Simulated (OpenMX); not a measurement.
**Energy of SiC along an even scaling of the cell**

System: SiC (F-43m, 2 atoms in the cell).
Method: Kohn-Sham DFT of a periodic cell, PBE, OpenMX 2013 PBE set, no spin polarisation (OpenMX 3.8.5).

The 7 runs differ only in the geometry, by an even scaling of the cell at fixed fractional positions. The structure derives from an entry of the Crystallography Open Database.

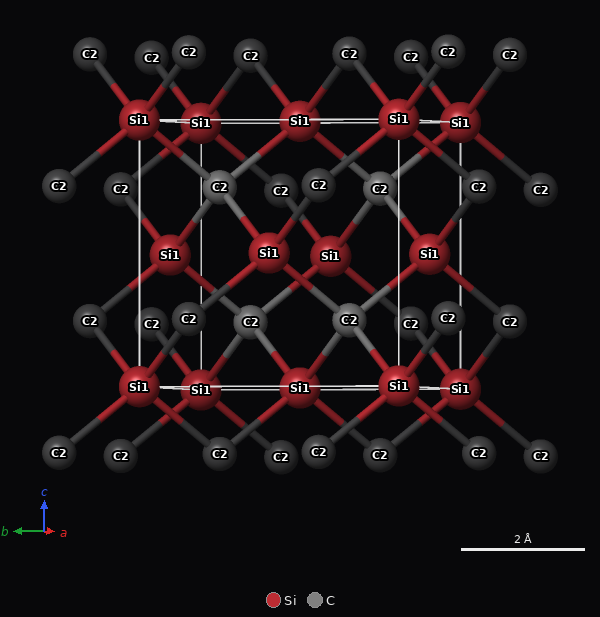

Figure 1. The structure of run 4 (ball-and-stick view of the cell 4 times as large as that of the calculation, set on its symmetry axes, seen at an oblique angle; neighbours outside the cell are drawn fainter; atoms are numbered from 1 in the order of the input). An atom can appear more than once, as a periodic image.

**Input of run 4**
```
System.CurrrentDirectory             ./
System.Name                          SiC
DATA.PATH                            ./DFT_DATA13
level.of.stdout                      1
level.of.fileout                     0
Species.Number                       2
<Definition.of.Atomic.Species
  Si  Si7.0-s2p2d1           Si_PBE13
  C   C6.0-s2p2d1            C_PBE13
Definition.of.Atomic.Species>

Atoms.Number                         2
Atoms.SpeciesAndCoordinates.Unit     FRAC
<Atoms.SpeciesAndCoordinates
    1  Si    0.0000000000    0.0000000000    0.0000000000   2.000  2.000
    2  C     0.7500000000    0.7500000000    0.7500000000   2.000  2.000
Atoms.SpeciesAndCoordinates>

Atoms.UnitVectors.Unit               Ang
<Atoms.UnitVectors
     0.0000000000    2.1790000000    2.1790000000
     2.1790000000    0.0000000000    2.1790000000
     2.1790000000    2.1790000000    0.0000000000
Atoms.UnitVectors>

scf.XcType                           GGA-PBE
scf.SpinPolarization                 off
scf.ElectronicTemperature            580.226
scf.energycutoff                     300.0
scf.maxIter                          100
scf.EigenvalueSolver                 band
scf.Kgrid                            11 11 11
scf.Mixing.Type                      rmm-diisk
scf.Init.Mixing.Weight               0.05
scf.Min.Mixing.Weight                0.001
scf.Max.Mixing.Weight                0.3
scf.Mixing.History                   25
scf.Mixing.StartPulay                8
scf.criterion                        1.0e-8
MD.Type                              nomd
```

Command:
```bash
openmx SiC.dat -nt 1 > SiC.std
```

Run 5 has the same physical settings and fractional positions; its lattice vectors (Å) are:
```
   0.000000    2.193431    2.193431
   2.193431    0.000000    2.193431
   2.193431    2.193431    0.000000
```

**Results, with one run withheld**

```csv
run,volume per atom (Å³),"free energy per atom, from the lowest run given (meV)",gap on the mesh (eV)
1,9.725,48.70,1.40
2,9.932,25.78,1.42
3,10.139,10.08,1.45
4,10.346,0.94,1.47
5,10.553,?,?
6,10.760,0.00,1.50
7,10.967,7.15,1.52
```

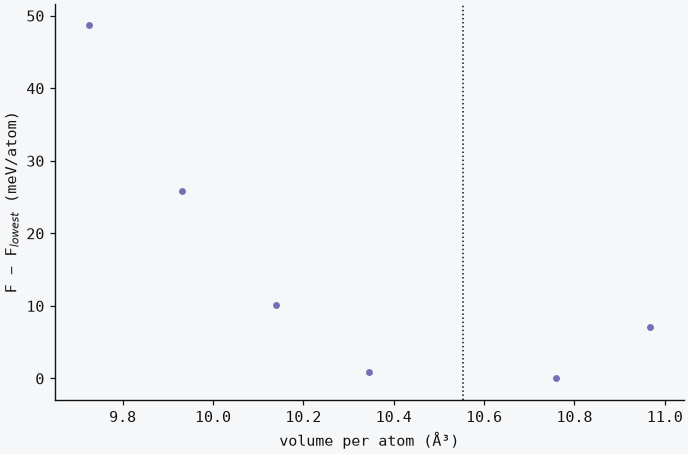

Figure 2. Free energy per atom of the runs given; the dotted line marks run 5.

What should run 5 give?

A cubic polynomial in V^(−2/3) (the Birch–Murnaghan form), fitted to the 6 runs given, misses them by under 0.01 meV per atom. With x = V^(−2/3) − 0.21129 Å⁻², it reads F = 2.5714 + 2651.5 x + 3.641e+05 x² − 1.099e+05 x³ (meV per atom). At run 5 it gives −2.24 meV per atom, and the run itself gives −2.23. The fit has its minimum at 10.568 Å³ per atom, where V d²F/dV² gives 212 GPa: the bulk modulus at this level, since symmetry fixes the shape and the positions. The gap on the mesh goes, without turning, from 1.40 eV in run 1 to 1.52 eV in run 7; run 5 has 1.48 eV. These are gaps of this functional on this mesh, which can miss the band edges; they aren't the measured gap.

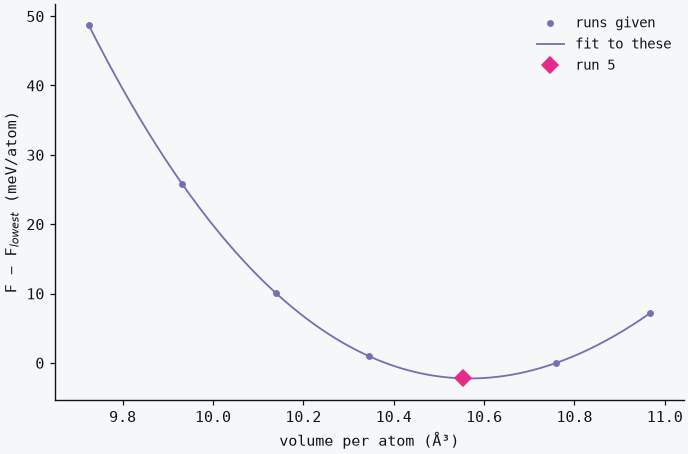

Figure 3. The fit and the withheld run.

**Some lines of the output (run 5)**
```
[...]
  Cell_Volume =    142.428980443189 (Bohr^3)
        Total energy (Hartree) at MD = 1
   kloop=0
   kloop=1
   kloop=665
```

Notes: With a small basis of atomic orbitals these values can differ much from converged plane-wave results.

Timing: 7 timed runs behind this (PBE single point; inputs of 2 atoms) needed 57 to 93 s of wall time each (median 60 s), on one thread of Arm Neoverse V1 or Intel Xeon 6975P-C (Granite Rapids). The hosts were shared, so the times are rough.
